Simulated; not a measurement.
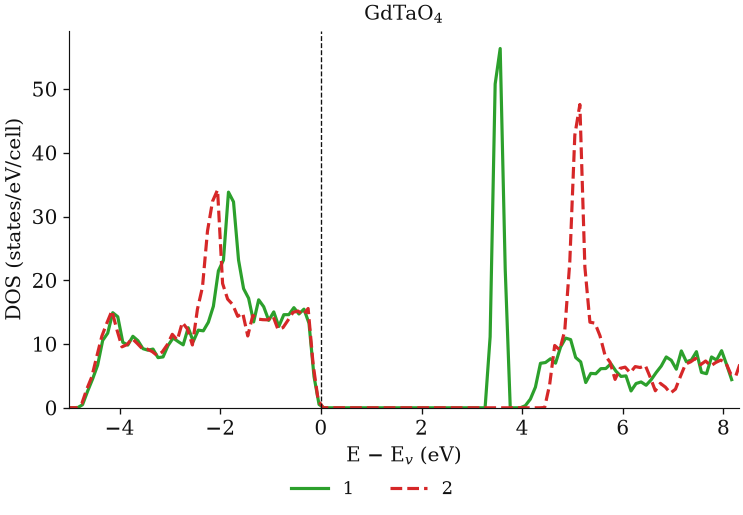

Total densities of states of GdTaO4, space group P2/c (No. 13), 12 atoms in the cell, by two methods on the same cell. Each is counted from its own valence-band top.

### Which curve is which? The methods: r2SCAN, PBE.

1 is PBE; 2 is r2SCAN. PBE gives a gap of 3.33 eV and r2SCAN gives a gap of 4.49 eV.

Settings. PBE: DFT PBE, scalar-relativistic, plane waves, PAW, spin-polarised, 6×4×4 k mesh, 420 eV cutoff, Gaussian smearing of 0.02 eV. r2SCAN: DFT r2SCAN, scalar-relativistic, plane waves, PAW, spin-polarised, 6×4×4 k mesh, 500 eV cutoff, Gaussian smearing of 0.02 eV.

Spin-orbit coupling is left out, which matters for Ta and Gd.

Cost: of two timed runs behind this (inputs of 12 atoms), the shorter took 1.8 min of wall time and the longer 3 min, on 4 threads of Intel Xeon at 2.7 GHz. The hosts were shared, and the program was a development build.
